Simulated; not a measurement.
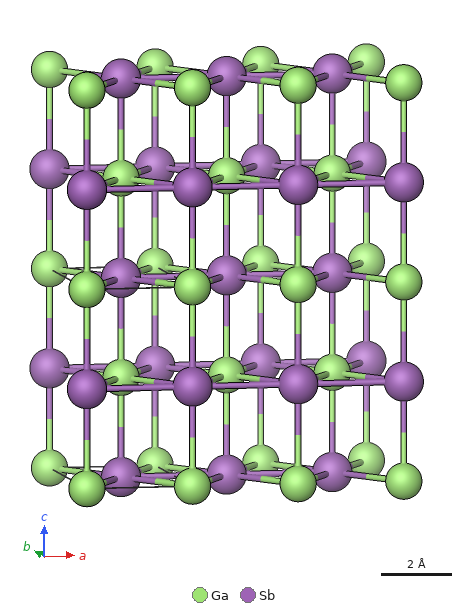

The starting point is a symmetric starting cell of GaSb. Style: ball-and-stick. Shown: the conventional cell (2 times the calculation's cell), repeated 3 × 1 × 2 with one cell outlined, slightly off an axis. Lengths and directions refer to the drawn axes.

All numbers below come from DFT PBEsol, scalar-relativistic, plane waves, PAW. Set-up: plane-wave cutoff 420 eV; k-point mesh 16 × 16 × 16; occupations gaussian; smearing width 0.1 eV; no spin polarisation.

The variant: The cell is strained by +4.8 % along a, +3.6 % along b, +2.9 % along c (volume +11.7 %), the atoms keeping their fractional coordinates. No relaxation follows. The starting cell wasn't computed here and needn't be at equilibrium, so the pressure needn't be due to the change alone.

Input
```yaml
crystal:
  lattice:
    - [-1.6298062975, 2.7723196091, 2.9760906849]
    - [1.6298062975, -2.7723196091, 2.9760906849]
    - [1.6298062975, 2.7723196091, -2.9760906849]
  atoms:
    - { symbol: Ga, position: [0.0, 0.0, 0.0] }
    - { symbol: Sb, position: [0.5, 0.5, 0.0] }
basis:
  ecutwfc: 420
kpoints:
  mp_grid: { grid: [16, 16, 16] }
hamiltonian:
  xc: pbesol
scf:
  occupations: { method: gaussian, width: 0.1 }
output:
  forces: true
  stress: true
  eigenvalues: true
```

> What is the effect?

The pressure is −7.0 GPa (not all of it need come from the change, since the unchanged cell can be under pressure at this level too). The principal stresses (compression positive) are −6.6 GPa along a, −6.8 GPa along c, −7.5 GPa along b. All forces vanish by symmetry. Near-neighbour distances before and after: Sb–Sb 3.112 → 3.260 Å, Ga–Sb 3.095 → 3.216 Å, Ga–Sb 2.893 → 2.976 Å. The space group stays Immm (No. 71).

The changed structure in the same view:

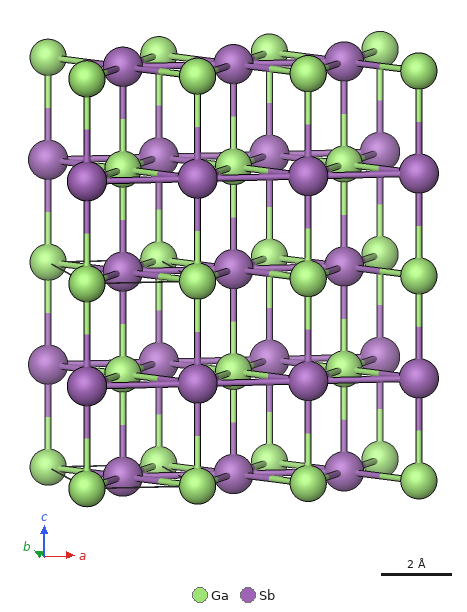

Timing: the PBEsol single point behind this (2 atoms in its input) took 53 s (wall time) on one thread (processor not recorded). The program was a development build.
